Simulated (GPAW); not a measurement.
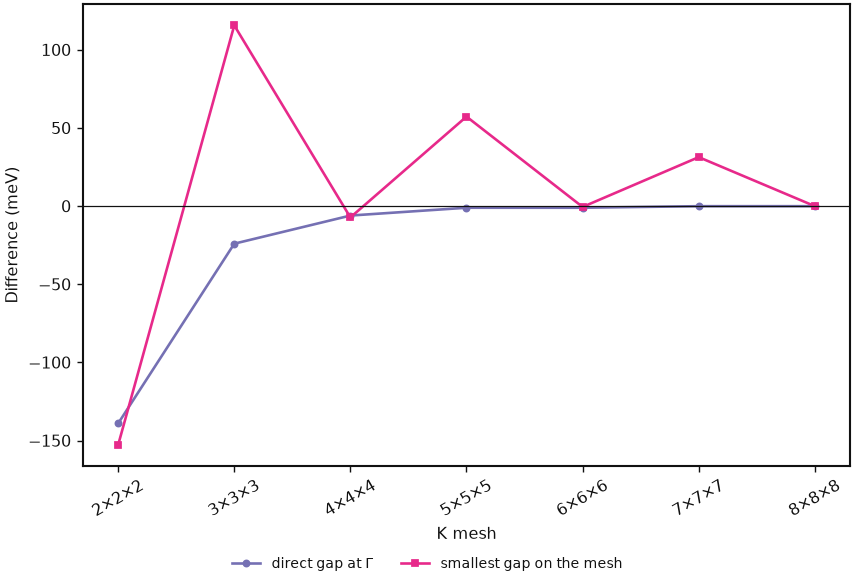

Gaps of CsCl-type KI, space group Pm-3m, 2 atoms in the cell (cubic a = 4.291 Å) as the k mesh is raised, all else fixed. The plot shows differences from the last run, and for the smallest gap from the finest mesh that holds both band edges. Method: LDA, the program's PAW data sets (release 1.2.1) made for this functional, no spin polarisation, no spin-orbit coupling, 600 eV cutoff, Fermi-Dirac smearing of 0.05 eV (GPAW 26.7.0).

### Which k mesh is enough for 10 meV?

The direct gap at Γ starts −139 meV from the last run and stays within 10 meV of it from 4×4×4 on. The smallest gap needs the band edges (M and Γ) on the mesh. The meshes that have them give 2.844 eV (2×2×2), 2.990 eV (4×4×4), 2.997 eV (6×6×6) and 2.997 eV (8×8×8), the last being the best value; the others give 3.113 eV (3×3×3), 3.054 eV (5×5×5) and 3.028 eV (7×7×7).

```csv
k mesh,direct gap at Γ (eV),smallest gap on the mesh (eV)
2×2×2,3.227,2.844
3×3×3,3.342,3.113
4×4×4,3.360,2.990
5×5×5,3.365,3.054
6×6×6,3.365,2.997
7×7×7,3.366,3.028
8×8×8,3.366,2.997
```

Spin-orbit coupling is left out, which matters for I. LDA, GGA and most meta-GGA functionals understate gaps. The usual form of KI is rocksalt.

Time and hardware: 7 timed runs behind this took 3.9 to 18 s of wall time each (median 6.6 s), on one thread of Arm Neoverse V1. The hosts were shared, so the times are rough.
